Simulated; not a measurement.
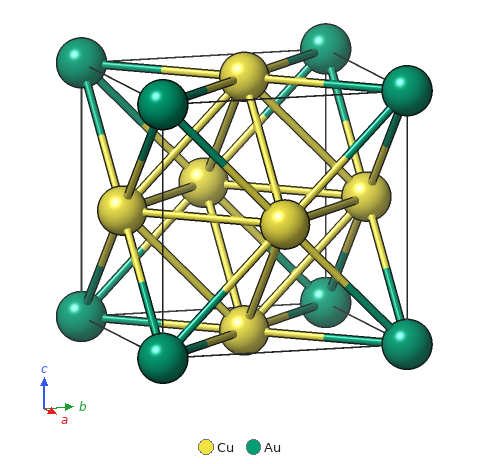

View slightly off an axis, drawn as a ball-and-stick model. The edges of the conventional unit cell are marked. Cell: a = 3.78 Å, b = 3.78 Å, c = 3.78 Å, α = 90.00°, β = 90.00°, γ = 90.00°.

Provenance: a structure as deposited in the Crystallography Open Database. Earlier steps of the study may have refined or changed the cell and positions. An electronic-structure calculation with the program was run on it.

### Explain the picture.

Its composition is Cu$_{3}$Au. The symmetry is that of Pm-3m (No. 221), on a primitive cubic lattice. Type of structure: Cu₃Au (L1₂) type. The cell has 4 atoms, namely 3 Cu, 1 Au. About every Cu there are eight Cu and four Au in a cuboctahedral arrangement (about 2.7 Å to Cu, 2.7 Å to Au). Au bonds to twelve Cu in a cuboctahedral arrangement at about 2.7 Å. The bonds build a three-dimensional framework.

Computational set-up: unnamed code, DFT PBE, scalar-relativistic, plane waves, PAW, a cutoff energy of 420 eV, k-grid 12×12×12, Gaussian smearing of 0.1 eV, no spin polarisation.

### How large a gap does the method give, if there is one?

A metal: bands cross the Fermi level.

### How are the electrons shared out in a Bader analysis?

Cu +0.18 e; Au -0.53 e.

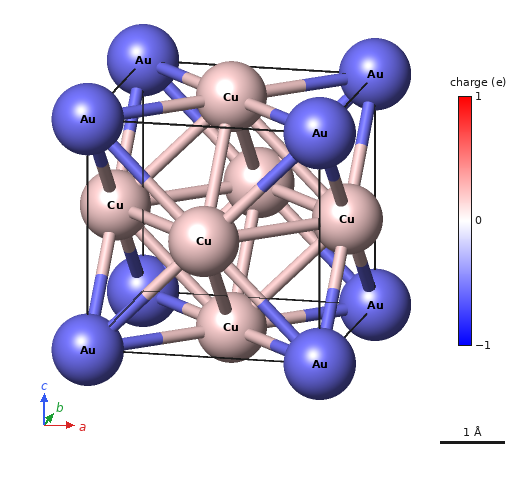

The atoms coloured by those charges. The run's cell of 4 atoms is drawn.

### Are forces and stress small enough to call this relaxed?

Yes. All forces vanish to within 0.01 eV/Å. The pressure is 0.0 GPa, close to zero.

A run of the PBE single point behind this (4 atoms in its input) took 62 s of wall time on one thread of Arm Neoverse V1. Launch command: `dft run input.yaml --threads 1 --pin off --max-ram 2560MiB --backend cpu --events-out ev --progress --plain --runs-dir out`. The host was shared, and the program was a development build.
